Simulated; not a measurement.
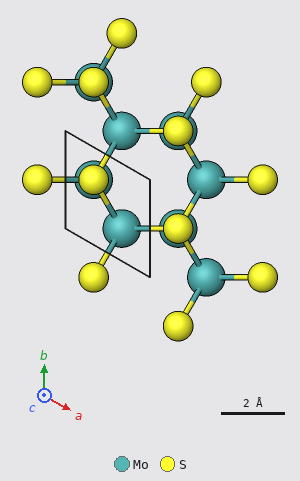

Crystalline MoS2 (P6_3/mmc): the cell is strained along x and oppositely along y, with the atoms kept at their fractional coordinates. x, y and z are the Cartesian axes of the input. The picture shows the reference cell. A ball-and-stick model of the cell of the calculation, repeated 2 × 2 × 1 with one cell outlined, seen along the c axis.

Theory: DFT PBEsol, scalar-relativistic, plane waves, PAW. Settings: plane-wave cutoff 420 eV; k-point mesh 12 × 12 × 2; occupations gaussian; smearing width 0.05 eV; no spin polarisation. Energies (free energies at the smearing named) are counted from the relaxed crystal.

Input
```yaml
crystal:
  lattice:
    - [3.1414322073, 0.0, 0.0]
    - [-1.5707161036, 2.7205600958, 0.0]
    - [0.0, 0.0, 12.5788196111]
  atoms:
    - { symbol: Mo, position: [0.3333333333, 0.6666666667, 0.25] }
    - { symbol: Mo, position: [0.6666666667, 0.3333333333, 0.75] }
    - { symbol: S, position: [0.3333333333, 0.6666666667, 0.6260538431] }
    - { symbol: S, position: [0.6666666667, 0.3333333333, 0.1260538431] }
    - { symbol: S, position: [0.3333333333, 0.6666666667, 0.8739461569] }
    - { symbol: S, position: [0.6666666667, 0.3333333333, 0.3739461569] }
basis:
  ecutwfc: 420
kpoints:
  mp_grid: { grid: [12, 12, 2] }
hamiltonian:
  xc: pbesol
scf:
  occupations: { method: gaussian, width: 0.05 }
output:
  forces: true
  stress: true
  eigenvalues: true
```

Command:
```bash
dft run input.yaml --threads 1 --pin off --max-ram 2560MiB --backend cpu --events-out ev --progress --plain --runs-dir out
```

**Predict the energy profile (the strain: −0.0600, −0.0450, −0.0300, −0.0150, 0.0000, 0.0150, 0.0300, 0.0450, 0.0525, 0.0600).**

```csv
strain,energy change (meV/atom)
−0.0600,77.6
−0.0450,43.1
−0.0300,19.0
−0.0150,4.7
0.0000,0.0
0.0150,4.6
0.0300,18.2
0.0450,40.4
0.0525,54.7
0.0600,71.0
```

The lowest computed point lies at the strain 0.00 (0.0 meV/atom). The end points stand at 77.6 meV/atom (−0.06) and 71.0 meV/atom (0.06). The curvature at zero strain, (1/V) d²E/dε², is about 370 GPa; it is C₁₁ + C₂₂ − 2C₁₂ with clamped ions. The distortion takes the space group from P6_3/mmc to Cmcm. At the strain −0.06 the cell of the drawing goes a 3.141 → 2.953 Å, b 3.141 → 3.240 Å, γ 120.0° → 117.1°.

The computed profile:

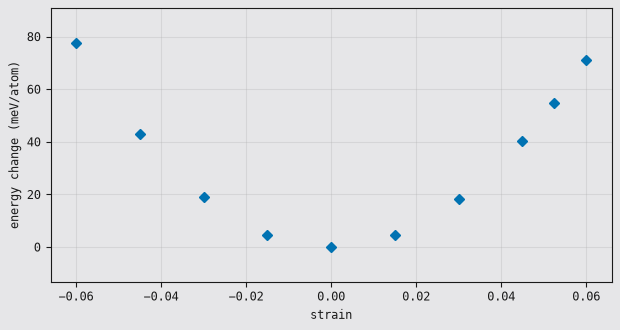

Time and hardware: 10 of the runs behind this (PBEsol single point; inputs of 6 atoms) took 4.8 to 13 s of wall time each (median 9.9 s), on one thread of Intel Xeon Platinum 8488C (Sapphire Rapids). The hosts were shared, so the times are rough. The program was a development build.
